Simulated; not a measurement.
## GaN: single-point calculation (part 2 of 2)

Continued. System: GaN (slab, 32 atoms in the cell). Method: DFT PBE+D3(BJ), scalar-relativistic, plane waves, PAW, no spin polarisation; cutoff 420 eV, 3×3×1 k-mesh, Gaussian smearing of 0.05 eV. The structure derives from an entry of the Crystallography Open Database. It belongs to a series of runs on one base structure; here: the slab at its places in the relaxed adsorbed structure.

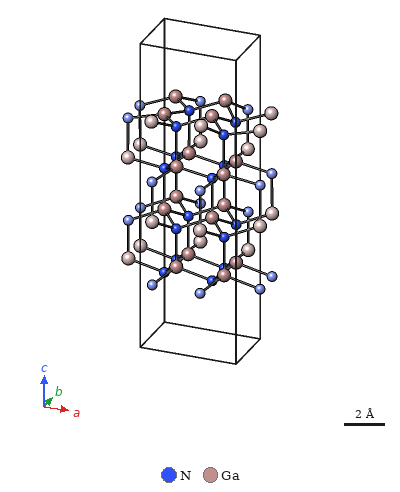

Fig. 1: The input geometry (ball-and-stick view of the cell of the calculation, with the vacuum cut short, seen slightly off an axis; neighbours outside the cell are drawn fainter). An atom can appear more than once, as a periodic image.

## Output, continued
```
  k-point 1: bands = ["-17.6896", "-17.3624", "-17.2392", "-17.1691", "-17.0426", "-16.8073", "-16.7321", "-16.7032", "-16.0779", "-16.0676", "-16.0363", "-16.0003", "-15.8911", "-15.8780", "-15.8727", "-15.8463", "-15.7643", "-15.7319", "-15.6570", "-15.5938", "-15.5712", "-15.5560", "-15.5399", "-15.5077", "-15.4582", "-15.3960", "-15.3159", "-15.3095", "-15.2766", "-15.2610", "-15.2383", "-15.2198", "-15.1880", "-15.1776", "-15.1547", "-15.1424", "-15.1361", "-15.1174", "-15.1149", "-15.0897",
      "-15.0744", "-15.0207", "-15.0176", "-14.9518", "-14.9422", "-14.7007", "-14.5536", "-14.3584", "-14.3495", "-14.3154", "-14.2601", "-14.2447", "-14.2262", "-14.2120", "-14.1910", "-14.1796", "-14.1656", "-14.1494", "-14.1253", "-14.0860", "-14.0673", "-14.0463", "-14.0339", "-14.0245", "-14.0135", "-13.9719", "-13.9562", "-13.9368", "-13.9324", "-13.7826", "-13.6322", "-13.3771", "-13.3670", "-13.2973", "-13.1513", "-13.1475", "-12.9007", "-12.8856", "-12.8363", "-12.8362",
      "-12.8276", "-12.8064", "-12.7939", "-12.7932", "-12.7307", "-12.7011", "-12.6930", "-12.6896", "-12.6808", "-12.5278", "-12.1736", "-12.1631", "-11.8677", "-11.3128", "-10.8949", "-10.8944", "-8.2665", "-8.1046", "-7.7157", "-7.6066", "-7.5691", "-7.3429", "-7.0381", "-6.5504", "-6.5471", "-6.2138", "-5.7660", "-5.6355", "-5.5853", "-5.2417", "-5.1444", "-5.1279", "-4.8362", "-4.7963", "-4.5686", "-4.4869", "-4.4527", "-4.3863", "-4.1578", "-3.9749",
      "-3.6790", "-3.6737", "-3.5309", "-3.4065", "-3.3308", "-3.2887", "-3.2573", "-3.2452", "-2.6535", "-2.6481", "-2.3773", "-2.3691", "-2.2890", "-2.2126", "-1.6378", "-1.6376", "-1.5239", "-0.9657", "-0.4782", "-0.2952", "-0.0155", "0.0199", "0.1449", "0.1459", "0.1757", "0.2748", "0.7591", "1.4161", "2.5182", "2.7189", "3.3171", "3.4721", "3.6418", "3.7505", "4.0388", "4.2973", "4.3324", "4.3801", "4.4728", "4.7400",
      "4.8175", "5.1705", "5.3022", "5.3738", "5.4365", "5.5105", "5.6085", "5.8019", "5.9882", "6.0486", "6.1702", "6.2240", "6.4537", "6.5014", "6.7147", "6.7548"]
  k-point 2: bands = ["-17.6951", "-17.3595", "-17.2442", "-17.1614", "-17.0446", "-16.8094", "-16.7181", "-16.7156", "-16.0660", "-16.0505", "-16.0361", "-16.0033", "-15.8998", "-15.8868", "-15.8717", "-15.8518", "-15.7681", "-15.7336", "-15.6557", "-15.5973", "-15.5683", "-15.5544", "-15.5245", "-15.5176", "-15.4421", "-15.4069", "-15.3111", "-15.3099", "-15.2896", "-15.2687", "-15.2448", "-15.2249", "-15.1948", "-15.1643", "-15.1488", "-15.1393", "-15.1262", "-15.1162", "-15.1011", "-15.0821",
      "-15.0800", "-15.0411", "-15.0299", "-14.9486", "-14.9320", "-14.7097", "-14.5429", "-14.3678", "-14.3399", "-14.3057", "-14.2648", "-14.2406", "-14.2262", "-14.2139", "-14.1911", "-14.1797", "-14.1570", "-14.1506", "-14.1218", "-14.0838", "-14.0803", "-14.0744", "-14.0494", "-14.0216", "-14.0155", "-13.9713", "-13.9459", "-13.9377", "-13.9165", "-13.7899", "-13.6262", "-13.3705", "-13.3642", "-13.3012", "-13.1523", "-13.1467", "-12.9006", "-12.8858", "-12.8367", "-12.8360",
      "-12.8273", "-12.8065", "-12.7939", "-12.7933", "-12.7308", "-12.7008", "-12.6920", "-12.6904", "-12.6811", "-12.5280", "-12.1716", "-12.1651", "-11.8678", "-11.3129", "-10.8950", "-10.8943", "-8.3445", "-8.0361", "-7.6698", "-7.6253", "-7.5952", "-7.3136", "-7.0580", "-6.5624", "-6.5366", "-6.2118", "-5.7531", "-5.6521", "-5.5708", "-5.2422", "-5.1443", "-5.1082", "-4.8006", "-4.7880", "-4.6299", "-4.4715", "-4.4648", "-4.3903", "-4.1898", "-3.9691",
      "-3.6805", "-3.6743", "-3.5318", "-3.4522", "-3.2974", "-3.2826", "-3.2522", "-3.2376", "-2.6558", "-2.6374", "-2.3785", "-2.3700", "-2.2879", "-2.2119", "-1.6378", "-1.6375", "-1.5236", "-0.9660", "-0.4781", "-0.3120", "-0.0338", "0.0321", "0.1443", "0.1462", "0.1757", "0.3887", "0.6388", "1.4339", "2.4934", "2.7807", "3.2933", "3.4674", "3.6137", "3.7820", "4.0218", "4.3176", "4.3345", "4.4049", "4.4649", "4.6888",
      "4.8197", "5.2216", "5.3071", "5.3574", "5.4002", "5.5105", "5.6135", "5.7888", "5.9679", "6.0147", "6.1925", "6.2746", "6.4738", "6.5316", "6.6889", "6.7293"]
  k-point 4: bands = ["-17.6835", "-17.3895", "-17.2006", "-17.1834", "-17.0440", "-16.8102", "-16.7200", "-16.7129", "-16.0860", "-16.0644", "-16.0401", "-15.9975", "-15.8866", "-15.8828", "-15.8726", "-15.8367", "-15.7663", "-15.7291", "-15.6585", "-15.5888", "-15.5746", "-15.5617", "-15.5397", "-15.5089", "-15.4543", "-15.3989", "-15.3242", "-15.3032", "-15.2810", "-15.2584", "-15.2361", "-15.2217", "-15.1843", "-15.1729", "-15.1550", "-15.1441", "-15.1333", "-15.1190", "-15.1074", "-15.0964",
      "-15.0768", "-15.0232", "-15.0193", "-14.9498", "-14.9445", "-14.6988", "-14.5553", "-14.3619", "-14.3436", "-14.3184", "-14.2609", "-14.2449", "-14.2252", "-14.2121", "-14.1927", "-14.1795", "-14.1644", "-14.1491", "-14.1254", "-14.0863", "-14.0662", "-14.0460", "-14.0317", "-14.0195", "-14.0073", "-13.9722", "-13.9657", "-13.9370", "-13.9346", "-13.7821", "-13.6312", "-13.3801", "-13.3648", "-13.2980", "-13.1529", "-13.1470", "-12.9006", "-12.8857", "-12.8366", "-12.8361",
      "-12.8273", "-12.8065", "-12.7939", "-12.7933", "-12.7309", "-12.7007", "-12.6915", "-12.6910", "-12.6811", "-12.5278", "-12.1687", "-12.1682", "-11.8677", "-11.3128", "-10.8950", "-10.8943", "-8.2222", "-8.1517", "-7.6947", "-7.6406", "-7.5570", "-7.3370", "-7.0428", "-6.5541", "-6.5448", "-6.2133", "-5.7777", "-5.6372", "-5.5674", "-5.2301", "-5.1466", "-5.1184", "-4.8444", "-4.8016", "-4.5564", "-4.4811", "-4.4526", "-4.4102", "-4.1424", "-3.9708",
      "-3.6818", "-3.6736", "-3.5337", "-3.3865", "-3.3595", "-3.2941", "-3.2527", "-3.2427", "-2.6564", "-2.6476", "-2.3820", "-2.3680", "-2.2871", "-2.2120", "-1.6379", "-1.6375", "-1.5238", "-0.9657", "-0.4782", "-0.2932", "-0.0103", "0.0165", "0.1448", "0.1463", "0.1757", "0.2681", "0.7245", "1.4518", "2.4945", "2.7338", "3.2871", "3.5432", "3.5698", "3.7753", "4.0304", "4.2980", "4.3225", "4.3865", "4.4871", "4.7418",
      "4.8108", "5.2577", "5.2770", "5.3678", "5.4234", "5.4769", "5.6092", "5.7922", "5.9970", "6.0587", "6.1771", "6.3118", "6.3834", "6.5020", "6.6836", "6.7474"]
```

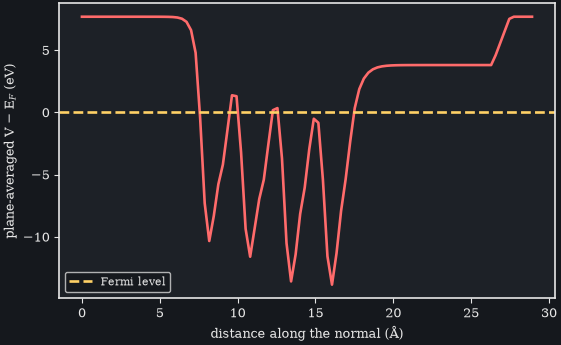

Fig. 2: Plane average of the electrostatic potential energy of an electron across the cell, from the Fermi level. The vacuum level lies 3.80 eV above the Fermi level on the upper side and 7.69 eV on the lower.

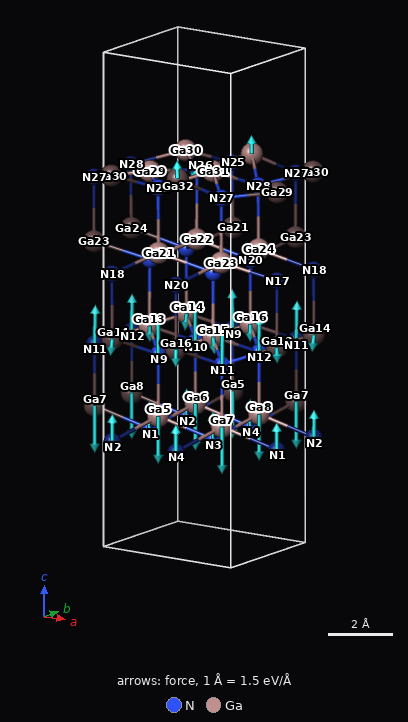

Fig. 3: Forces on the atoms as teal arrows (ball-and-stick view of the cell of the calculation, with the vacuum cut short, seen slightly off an axis; neighbours outside the cell are drawn fainter; atoms are numbered from 1 in the order of the input); the smallest are left out. The largest act on Ga5 (2.29 eV/Å); Ga7 (2.27 eV/Å); Ga6 (2.26 eV/Å); Ga8 (2.23 eV/Å), among others. The geometry is not a stationary point of this energy.

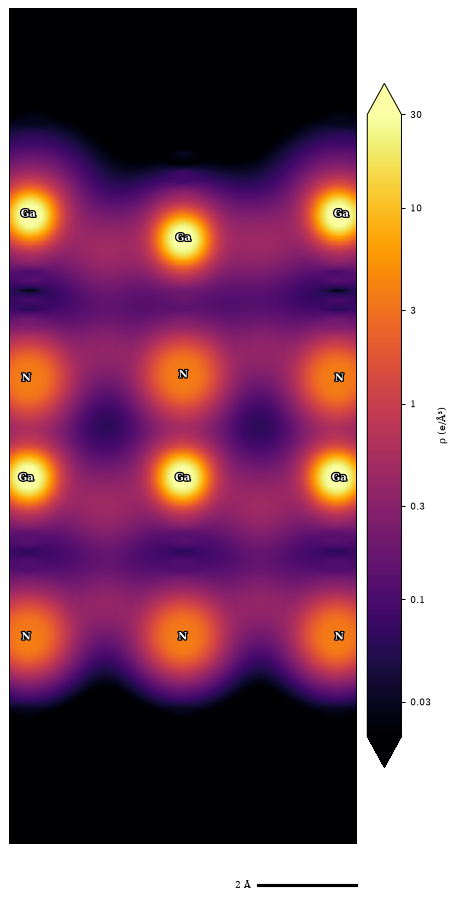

Fig. 4: Valence pseudo-density on the (11̄0) plane of the calculation cell, a cut from vacuum to vacuum. The section cuts through N and Ga sites. Ga–N (2.04 Å): ρ is about 0.59 e/Å³ halfway. Ga–N (2.10 Å): the density is about 0.5 e/Å³ at the midpoint. The density dies away to nearly zero in the vacuum. Core electrons are frozen (PAW), so the fields are smoothed inside the atomic spheres.

The run was set up as follows.

## Input
```yaml
crystal:
  lattice:
    - [6.3931260417, 0.0, 0.0]
    - [-3.1965630209, 5.5366095617, 0.0]
    - [0.0, 0.0, 29.203079291]
  atoms:
    - { symbol: "N", position: [0.1666666667, 0.3333333333, 0.273943714] }
    - { symbol: "N", position: [0.1666666667, 0.8333333333, 0.273943714] }
    - { symbol: "N", position: [0.6666666667, 0.3333333333, 0.273943714] }
    - { symbol: "N", position: [0.6666666667, 0.8333333333, 0.273943714] }
    - { symbol: Ga, position: [0.3333333333, 0.1666666667, 0.2959490213] }
    - { symbol: Ga, position: [0.3333333333, 0.6666666667, 0.2959490213] }
    - { symbol: Ga, position: [0.8333333333, 0.1666666667, 0.2959490213] }
    - { symbol: Ga, position: [0.8333333333, 0.6666666667, 0.2959490213] }
    - { symbol: "N", position: [0.3333333333, 0.1666666667, 0.3631221699] }
    - { symbol: "N", position: [0.3333333333, 0.6666666667, 0.3631221699] }
    - { symbol: "N", position: [0.8333333333, 0.1666666667, 0.3631221699] }
    - { symbol: "N", position: [0.8333333333, 0.6666666667, 0.3631221699] }
    - { symbol: Ga, position: [0.1666666667, 0.3333333333, 0.3851274771] }
    - { symbol: Ga, position: [0.1666666667, 0.8333333333, 0.3851274771] }
    - { symbol: Ga, position: [0.6666666667, 0.3333333333, 0.3851274771] }
    - { symbol: Ga, position: [0.6666666667, 0.8333333333, 0.3851274771] }
    - { symbol: "N", position: [0.1676237706, 0.3363163182, 0.457168349] }
    - { symbol: "N", position: [0.1650775845, 0.8320281253, 0.455497429] }
    - { symbol: "N", position: [0.6669384671, 0.333553227, 0.4546291029] }
    - { symbol: "N", position: [0.6673284871, 0.833312659, 0.4548289388] }
    - { symbol: Ga, position: [0.3353252596, 0.1656446365, 0.4728857319] }
    - { symbol: Ga, position: [0.3381438476, 0.673390763, 0.4738070685] }
    - { symbol: Ga, position: [0.829071012, 0.1643290127, 0.4738560114] }
    - { symbol: Ga, position: [0.8306670093, 0.6650702866, 0.4745348798] }
    - { symbol: "N", position: [0.3332011031, 0.1650758001, 0.5434213101] }
    - { symbol: "N", position: [0.340927515, 0.676631291, 0.5490017685] }
    - { symbol: "N", position: [0.8306099047, 0.1637003578, 0.5436413217] }
    - { symbol: "N", position: [0.8280637032, 0.662103372, 0.5434168484] }
    - { symbol: Ga, position: [0.1673540409, 0.3366974199, 0.5527669375] }
    - { symbol: Ga, position: [0.1584382911, 0.8330613878, 0.5616094815] }
    - { symbol: Ga, position: [0.6660280853, 0.3310617964, 0.5644043456] }
    - { symbol: Ga, position: [0.6773515133, 0.8363168726, 0.5696255536] }
basis:
  ecutwfc: 420
kpoints:
  mp_grid: { grid: [3, 3, 1] }
hamiltonian:
  xc: pbe
  dispersion: d3bj
scf:
  occupations: { method: gaussian, width: 0.05 }
output:
  forces: true
  eigenvalues: true
  write_density: true
  volumetric_format: npy
efield:
  axis: 3
  dipole_correction: true
  ramp_width: 0.04
```

Command:
```bash
dft run input.yaml --threads 4 --pin off --max-ram 10240MiB --backend cpu --events-out ev --progress --plain --runs-dir out
```

## Key numbers

| quantity | value |
| --- | --- |
| outcome | converged |
| electrons treated | 288 |
| free energy | −66679.8224 eV |
| work function, top face | 3.80 eV |
| work function, bottom face | 7.69 eV |
| Fermi energy | 0.174 eV |
| gap on the k-point mesh | none (metallic) |
| work function (upper face) | 3.80 eV |
| largest force (length of the vector) | 2.288 eV/Å |
| hardware | 4 threads of Intel Xeon (Sapphire Rapids), 32 GiB of memory available, shared host |
| wall time | 30 s (CPU time 1.9 min) |
| peak memory | 3.3 GiB |
